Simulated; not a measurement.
# I: what the fields show

```
I
1.0
     3.23491    0.00000    0.00000
     0.00000    3.23491    0.00000
     0.00000    0.00000    8.52962
I
2
Direct
  0.00000 0.00000 0.00000
  0.50000 0.50000 0.50000
```

Space group I4/mmm; a cell that goes back to a database of computed crystals (as listed there, or changed since), not necessarily the ambient phase; computed pressure about −2 GPa in this cell; the program warned that a starting moment wasn't kept; spin-polarised, but the moments vanished.

The calculation used an electronic-structure code, Kohn-Sham DFT of a periodic cell, PBEsol with D4, JTH PAW.

In a PAW calculation such maps are meaningful between the atoms, not at the nuclei.

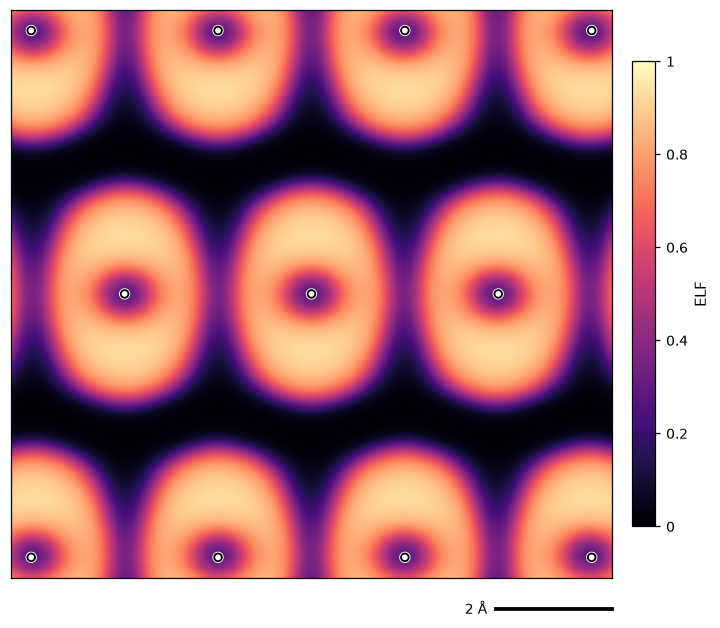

Figure 1. ELF on the (101) plane of the conventional cell. Circles mark the nuclei in the plane (I).

### What does the map show?

- The section cuts through I sites.
- I–I (3.23 Å): the ELF is about 0.35 at the midpoint.

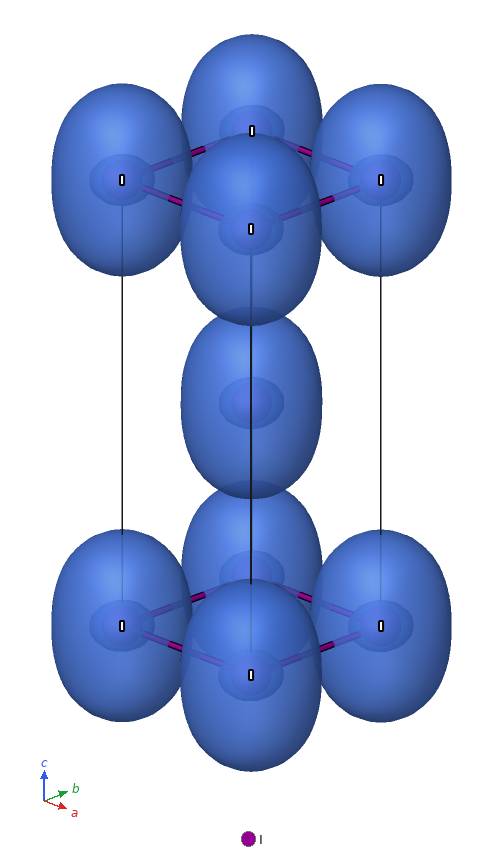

Figure 2. Isosurface of the ELF at 0.7 (blue), seen at an oblique angle. Core shells and regions of very low density are left out. Sticks mark near contacts.

### What do the ELF domains correspond to?

At this value the surface marks out two regions wrapped around I (the valence shell of each), counted in one cell of 2 atoms. Regions shared between cells count once.

The run behind this took 10 s on 2 threads of Arm Neoverse V2. The host was shared with other jobs. The program was a development build.
